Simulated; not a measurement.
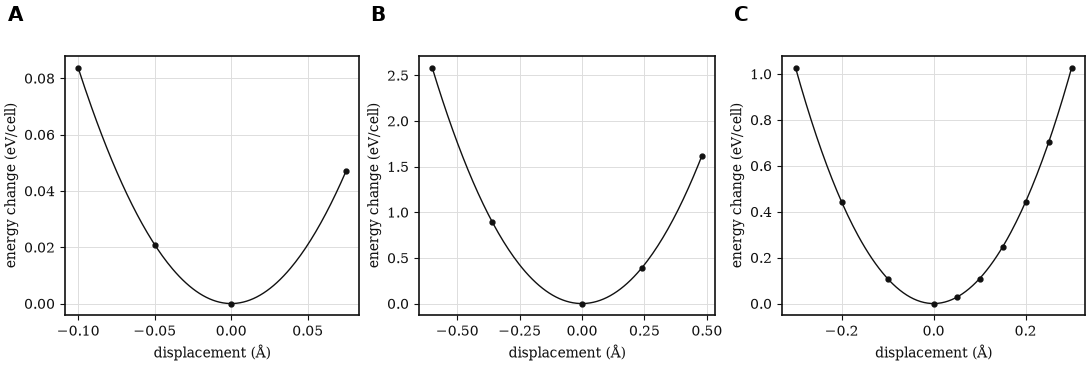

Each panel shows the energy change against displacement for one of these solids: Al₂Ru, Fddd (No. 70), 13.7 Å³/atom, direction [0.0, 0.0, 1.0], moved atom 5; AlN, F-43m (No. 216), 10.4 Å³/atom, direction [0.70711, 0.70711, 0.0], moved atom 1; Si, I4/mmm (No. 139), 21.3 Å³/atom, direction [0.0, 0.0, 1.0], moved atom 1.

How it was computed, with an electronic-structure code: one atom of a crystal moved along a line, all else fixed, by plane-wave density functional theory with PAW datasets, free energies less that of the undisturbed cell; scalar-relativistic. Level: r2SCAN, no spin polarisation.

**Which panel belongs to which solid?**

A is Al₂Ru (energy change from 0.0000 eV/cell to 0.0837 eV/cell); B is Si (energy change from 0.00 eV/cell to 2.58 eV/cell); C is AlN (energy change from 0.00 eV/cell to 1.03 eV/cell).

For AlN, limits of the calculation: reference crystal is not relaxed.

Timing: 16 of the runs behind this (r2SCAN single point; inputs of 4 to 8 atoms) took 9.5 s to 6.5 min of wall time each (median 67 s), on 1 to 2 threads of various AMD EPYC, Arm Neoverse and Intel Xeon processors. The hosts were shared, and the program was a development build.
